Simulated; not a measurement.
System: Zr₂N, space group P4_2/mnm (No. 136).

The given structure:
```
CELL_PARAMETERS angstrom
5.41705 0.00000 0.00000
0.00000 5.41705 0.00000
0.00000 0.00000 3.30044
ATOMIC_POSITIONS crystal
Zr 0.29657 0.29657 0.00000
Zr 0.70343 0.70343 0.00000
Zr 0.79657 0.20343 0.50000
Zr 0.20343 0.79657 0.50000
N 0.00000 0.00000 0.00000
N 0.50000 0.50000 0.50000
```

One of the inputs:
```
crystal:
  lattice:
    - [5.3623310064, 0.0, 0.0]
    - [0.0, 5.3623310064, 0.0]
    - [0.0, 0.0, 3.2671043787]
  atoms:
    - { symbol: Zr, position: [0.2965720819, 0.2965720819, 0.0] }
    - { symbol: Zr, position: [0.7034279181, 0.7034279181, 0.0] }
    - { symbol: Zr, position: [0.7965720819, 0.2034279181, 0.5] }
    - { symbol: Zr, position: [0.2034279181, 0.7965720819, 0.5] }
    - { symbol: "N", position: [0.0, 0.0, 0.0] }
    - { symbol: "N", position: [0.5, 0.5, 0.5] }
basis:
  ecutwfc: 500
kpoints:
  mp_grid: { grid: [8, 8, 10] }
hamiltonian:
  xc: r2scan
scf:
  occupations: { method: gaussian, width: 0.1 }
output:
  forces: true
  stress: true
  eigenvalues: true
relax:
  adjacent_minimum: "off"
  f_tol: 0.01
  max_steps: 30
  cell: { stress_tol: 0.1, fix: [volume] }
```

Launched with:
```bash
dft run input.yaml --threads 1 --pin off --max-ram 2560MiB --backend cpu --events-out ev --progress --plain --runs-dir out
```

How it was computed, with an electronic-structure code: third-order Birch-Murnaghan fit to density functional energies at scaled volumes of the given relaxed cell, shape and atoms relaxed at each volume (as far as symmetry leaves them free); energies count from the fitted minimum; plane waves with PAW datasets, Γ-centred k mesh. Level: r2SCAN, no spin polarisation.

- wave cutoff: 500 eV
- k mesh: 8×8×10
- occupations: Gaussian
- smearing width: 0.1 eV

Describe the result: the energy above the minimum and pressure against volume. The volume takes the values 14.205, 14.689, 15.173, 15.657, 16.142, 16.626, 17.110 Å³/atom.

A third-order Birch–Murnaghan fit gives V0 = 16.14 Å³/atom, B0 = 183 GPa and B′ = 4.0. The energy above the minimum is 164.6 meV/atom at volume 14.205 Å³/atom and 30.0 meV/atom at 17.110 Å³/atom; the lowest computed point is at volume 16.142 Å³/atom (0.0 meV/atom). The pressure falls from 30.16 GPa at volume 14.205 Å³/atom to −9.43 GPa at 17.110 Å³/atom, and changes sign near 16.14 Å³/atom. The solid is metallic at every point.

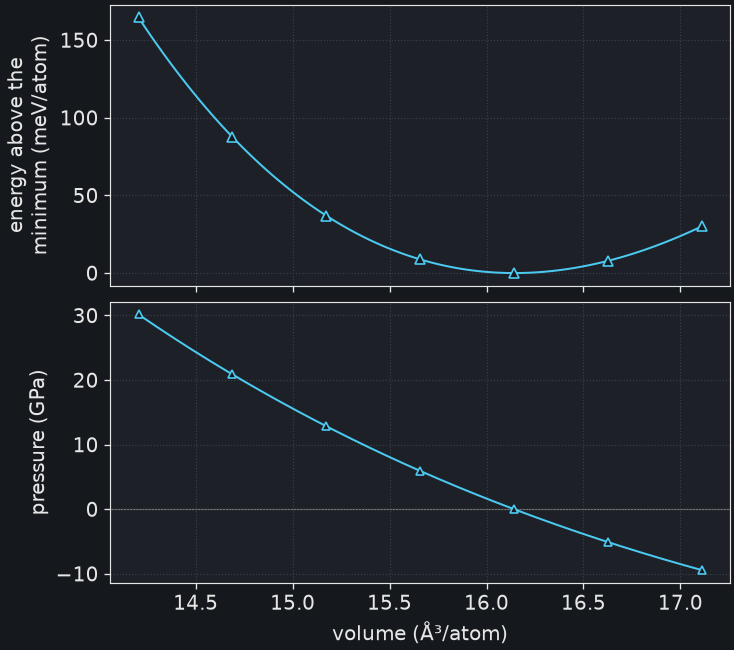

Wall times with 6 atoms in the input, where recorded: r2SCAN fixed-volume relaxation (6 runs), 2 to 3 min each; r2SCAN cell relaxation, 3.5 min. They ran on one thread of AMD EPYC 7R43 (Zen 3) or Intel Xeon Platinum 8375C (Ice Lake). This isn't a like-for-like benchmark. The hosts were shared, so the times are rough. The program was a development build.
